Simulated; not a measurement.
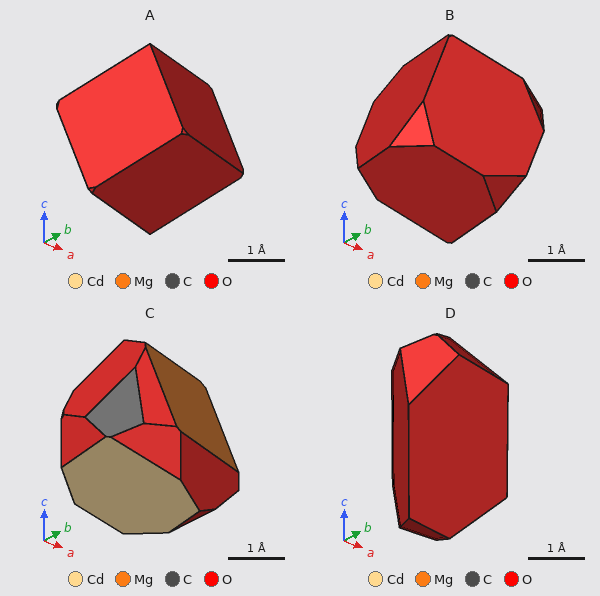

Computed Voronoi cells of the 4 sites of this structure, drawn to one scale and in one orientation; each face has the colour of the neighbour behind it.

MgCdC2O6, space group R-3:H (No. 148), a = 4.814 Å, b = 4.814 Å, c = 15.761 Å, α = 90.00°, β = 90.00°, γ = 120.00°

```
site  Wyckoff       x       y       z
  Cd       3a  0.0000  0.0000  0.0000
  Mg       3b  0.3333  0.6667  0.1667
   C       6c  0.6667  0.3333  0.0886
   O      18f  0.9483  0.3618  0.0881
```

Origin: the end point of a relaxation (final pressure about 1.9 GPa) with the program, DFT, PAW plane waves, pbe.

**Which cell belongs to which site?**

A is Mg (6 faces above 1 % of the solid angle, 9.2 Å³, facing only O); B is Cd (12 faces above 1 % of the solid angle, 12.5 Å³, mostly facing O); C is O (16 faces above 1 % of the solid angle, 11.7 Å³, facing O 33 %, C 33 %, Mg 17 %, Cd 17 %); D is C (9 faces above 1 % of the solid angle, 6.8 Å³, mostly facing O).

Run time: the run behind this (10 atoms in its input) took 2 min of wall time on 2 threads of Arm Neoverse V1, with a peak memory of 0.48 GiB. The host was shared, so the time is rough. The program was a development build.
